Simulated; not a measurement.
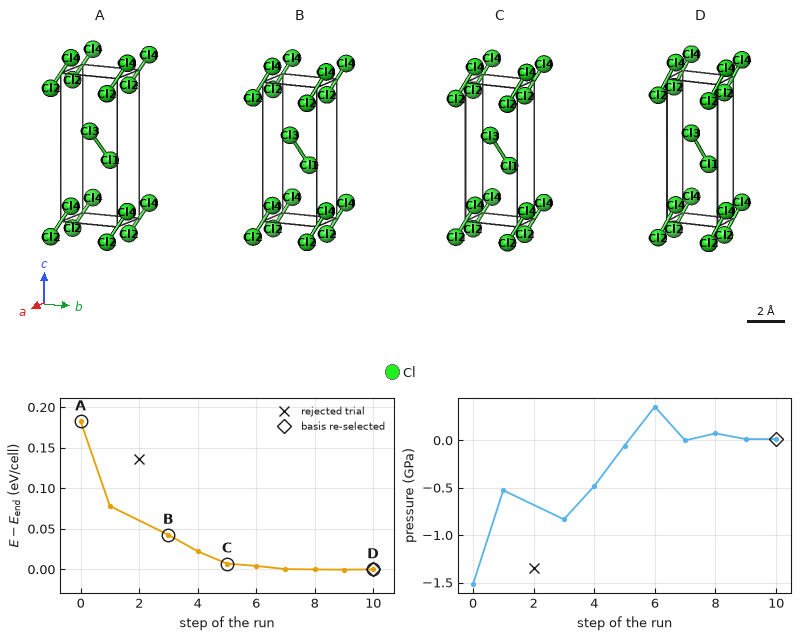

Frames of a relaxation of crystalline Cl (set up in Cmce), marked on the history of the run. Style: ball-and-stick. Shown: the cell of the calculation, slightly off an axis.

The run lets cell and atoms move.

The calculation used an electronic-structure code, Kohn-Sham DFT of a periodic cell, PBEsol with D3(BJ), built-in PAW.

The input:
```yaml
crystal:
  lattice:
    - [3.145, -2.25, 0.0]
    - [3.145, 2.25, 0.0]
    - [0.0, 0.0, 8.21]
  atoms:
    - { symbol: Cl, position: [0.37, 0.63, 0.4] }
    - { symbol: Cl, position: [0.13, 0.87, 0.9] }
    - { symbol: Cl, position: [0.63, 0.37, 0.6] }
    - { symbol: Cl, position: [0.87, 0.13, 0.1] }
hamiltonian:
  xc: pbesol
  pseudopotentials: { kind: paw }
  dispersion: d3bj
kpoints:
  mp_grid: { grid: [7, 7, 4] }
scf:
  occupations: { method: fermi_dirac, width: 0.05 }
output:
  forces: true
  stress: true
  eigenvalues: true
  write_density: true
  write_potential: true
  elf: true
  volumetric_format: npy
relax:
  f_tol: 0.01
  max_steps: 40
  cell: { stress_tol: 0.05 }
```

Launched with:
```bash
dft run input.yaml --threads 2 --pin off --max-ram 5632MiB --backend cpu --events-out ev --progress --plain --runs-dir out
```

Describe the path.

After 8 accepted moves (10 points after the start) the energy has fallen by 0.182 eV per cell of the calculation. Largest force component: 0.17 eV/Å at the start, 0.0022 eV/Å at the end. The pressure goes from −1.52 to 0.01 GPa. The line search rejected the trial step at point 2 of the run, counted from 0. The SCF was repeated once at an unchanged geometry on a basis and grid sized afresh for the cell, which shifted the energy by 0.3 meV per cell of the calculation at most. The largest moves relative to the cell, 0.097 Å, are those of Cl1, Cl2, Cl3 and Cl4. Cl4 goes along +c. The volume changes by −18.1 %, with a = b 3.867 → 3.699 Å (−4.3 %), c 8.210 → 7.878 Å (−4.0 %), γ 71.2° → 62.0°. Near-neighbour distances that change, for instance: Cl1–Cl3 2.016 → 2.037 Å. The space group stays Cmce (No. 64). Energy changes below include the shifts from bases selected anew. From step 0 to 3: Cl atoms move most (0.08 Å), volume −12.9 %, energy −0.140 eV per cell of the calculation. From step 3 to 5: Cl atoms move most (0.03 Å), volume −5.8 %, energy −35.4 meV per cell of the calculation. From step 5 to 10: Cl atoms move most (0.03 Å), volume −0.2 %, energy −7.1 meV per cell of the calculation.

Cost: the PBEsol+D3(BJ) cell relaxation behind this (4 atoms in its input) needed 29 s on 2 threads of Intel Xeon Platinum 8259CL (Skylake/Cascade Lake), with a peak memory of 0.48 GiB. The host was shared with other jobs. The program was a development build.
